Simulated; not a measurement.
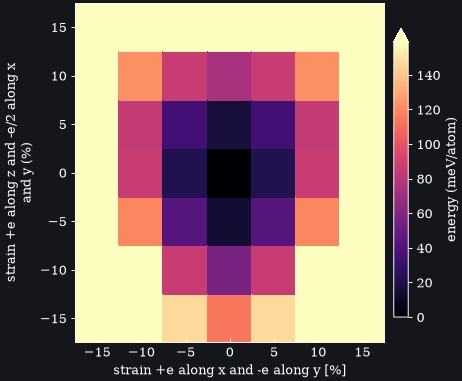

Energy landscape of GaAs (F-43m, No. 216; 2 atoms in the cell). 
- The energy is mapped over two homogeneous strains.
- The first coordinate is: strain +e along x and -e along y; the second: strain +e along z and -e/2 along x and y.
- Nothing is relaxed (symmetry fixes all fractional coordinates).
- The scan uses a 7 × 7 grid; 26 points were computed and 23 follow by symmetry.
- Points are written as (first, second).
- Energies: meV/atom, counted from the lowest grid point.
- The band gap closes in part of the range.
- The calculation used an electronic-structure code, DFT LDA, scalar-relativistic, plane waves, PAW. Settings: cutoff 420 eV, k-mesh 10×10×10, gaussian smearing 0.05 eV, no spin polarisation.

In the figure: one coloured cell a grid point, one colour for all values above the top of the scale. 

Question: Where are the wells?

Answer: The lowest grid point is at (0 %, 0 %). No other kind of well shows on this grid. The highest grid point, (−15 %, −15 %), lies 376 meV/atom above the lowest. Round the minimum the two coordinates are nearly uncoupled.

The values on the grid:

| second ↓, first → | −15 | −10 | −5 | 0 | 5 | 10 | 15 |
| --- | --- | --- | --- | --- | --- | --- | --- |
| 15 | 227 | 197 | 178 | 172 | 178 | 197 | 227 |
| 10 | 177 | 122 | 86 | 74 | 86 | 122 | 177 |
| 5 | 164 | 85 | 35 | 18 | 35 | 85 | 164 |
| 0 | 186 | 86 | 22 | 0 | 22 | 86 | 186 |
| −5 | 236 | 119 | 42 | 15 | 42 | 119 | 236 |
| −10 | 305 | 174 | 86 | 56 | 86 | 174 | 305 |
| −15 | 376 | 239 | 147 | 113 | 147 | 239 | 376 |

Time for the 26 points that were run: 9.6 min on 1 thread of Arm Neoverse N1 (shared host).

PAW datasets: the set soft_1.
